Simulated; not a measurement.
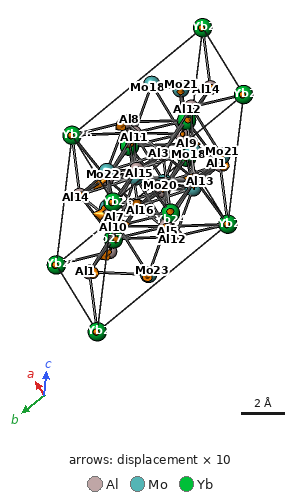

This is a relaxation of a defect cell of composition Yb4Al16Mo7. The starting structure is drawn; orange arrows show the displacements, 10 times their true length.

Style: ball-and-stick. Shown: the cell of the calculation, from a free direction.

Atoms near the defect were shaken at random by about 0.03 Å in each direction, so part of the fall in energy undoes that.

These are results of DFT PBE, scalar-relativistic, plane waves, PAW, not measurements. Settings: plane-wave cutoff 420 eV; k-point mesh 3 × 3 × 3; occupations gaussian; smearing width 0.05 eV; no spin polarisation; atoms relaxed in a fixed cell; force threshold 0.03 eV/Å; at most 40 steps.

What did the optimiser do to the structure, and how much energy did it gain?

Answer. The largest move is that of an Al atom, 0.092 Å along [2 3 2]. Largest moves by element: Al 0.092 Å, Mo 0.071 Å, Yb 0.038 Å. The cell stays as it was. Near-neighbour distances that change, for instance: Al–Al 2.907 → 2.798 Å, Al–Mo 2.866 → 2.783 Å, Al–Al 2.878 → 2.797 Å, Al–Al 2.573 → 2.651 Å. The energy falls by 0.190 eV per cell of the calculation in 2 accepted moves (3 points after the start). The largest force component goes from 0.65 to 0.021 eV/Å. 1 step only repeated the SCF at the same geometry.

Limits of the set-up: 4f states are treated without a Hubbard U.

Timing: the PBE relaxation behind this (27 atoms in its input) took 1.8 min on 8 threads of Arm Neoverse V1, with a peak memory of 3.1 GiB. The command was `dft run input.yaml --threads 8 --pin off --max-ram 14336MiB --backend cpu --events-out ev --progress --plain --runs-dir out`. The host was shared with other jobs. The program was a development build.
